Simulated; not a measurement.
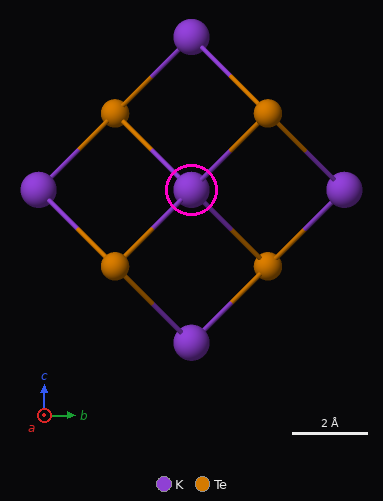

Perfect K2Te. A ball-and-stick model of the atoms within 5.4 Å of one point, in a slice 4.2 Å thick across the line of sight, seen along the a axis.

All numbers below come from DFT, PBE, plane-wave PAW, default files, scalar-relativistic. Set-up: plane-wave cutoff 420 eV; k-point mesh 2 × 2 × 2; occupations fermi dirac; smearing width 0.01 eV; no spin polarisation. A uniform background neutralises the charged cell. The axes drawn are those of the host's conventional cell.

A potassium atom is replaced by lead at the ringed place, in charge state +1. The supercell has 24 sites, and the atoms are relaxed at the host's cell.

Predict the relaxed surroundings of the defect.

In the host the K atom has 4 Te at 3.54 Å; the Pb atom ends with 4 Te at 3.32 Å. Of the host's atoms, a tellurium atom moves furthest from its site, by 0.22 Å. Relaxing the atoms from the host's sites lowers the energy by 0.35 eV.

The relaxed defect, seen from the same direction:

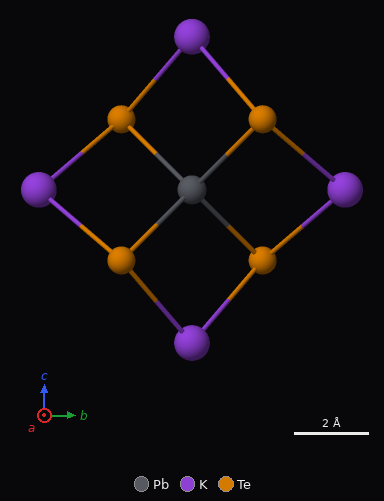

Limits of the set-up: the cell is charged, on a uniform background, and energies carry no finite-size correction.

The run behind this (24 atoms in its input) took 78 s (wall time) on one thread of Intel Xeon Platinum 8488C (Sapphire Rapids). The command was `dft run input.yaml --threads 1 --pin off --max-ram 3072MiB --backend cpu --events-out ev --progress --plain --runs-dir out`. The machine was shared with other jobs. The program was a development build.
